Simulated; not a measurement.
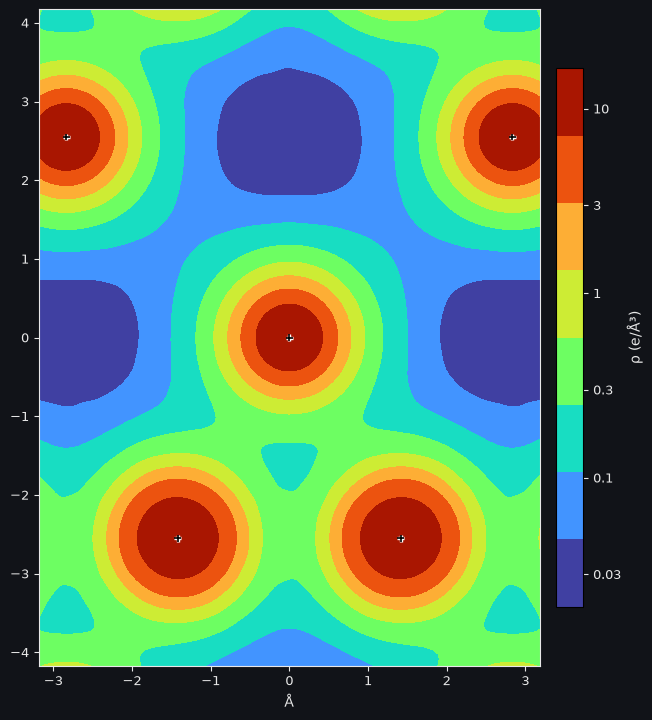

The valence charge density (pseudo) on a plane through atoms (crosses mark nuclei in the plane).

Computed with DFT PBE, scalar-relativistic, plane waves, PAW.

Candidates:
A. SnAu, a = 4.41 Å, b = 4.41 Å, c = 5.67 Å, α = 90.00°, β = 90.00°, γ = 120.00°. Space group P6₃/mmc.
B. Ge2Pt (slab), a = 3.00 Å, b = 5.82 Å, c = 29.15 Å, α = 90.00°, β = 90.00°, γ = 90.00°. 
C. GdRh, a = 3.46 Å, b = 3.46 Å, c = 3.46 Å, α = 90.00°, β = 90.00°, γ = 90.00°. Space group Pm-3m; a generated structure, not necessarily the stable one; built by placing these elements on a known structure type; spin-polarised.

Which system is this?

Answer. Candidate A: SnAu on the (110) plane of the conventional cell, which holds Sn and Au. Au–Au (2.83 Å): ρ is about 0.31 e/Å³ halfway. Sn–Au (2.92 Å): the density is about 0.28 e/Å³ at the midpoint.

Time and hardware: 3 timed runs behind this (inputs of 2 to 15 atoms) needed 22 s to 2.6 min of wall time each, on 2 to 8 threads of Arm Neoverse V2 or Intel Xeon Platinum 8488C (Sapphire Rapids). The hosts were shared, so the times are rough. The program was a development build.
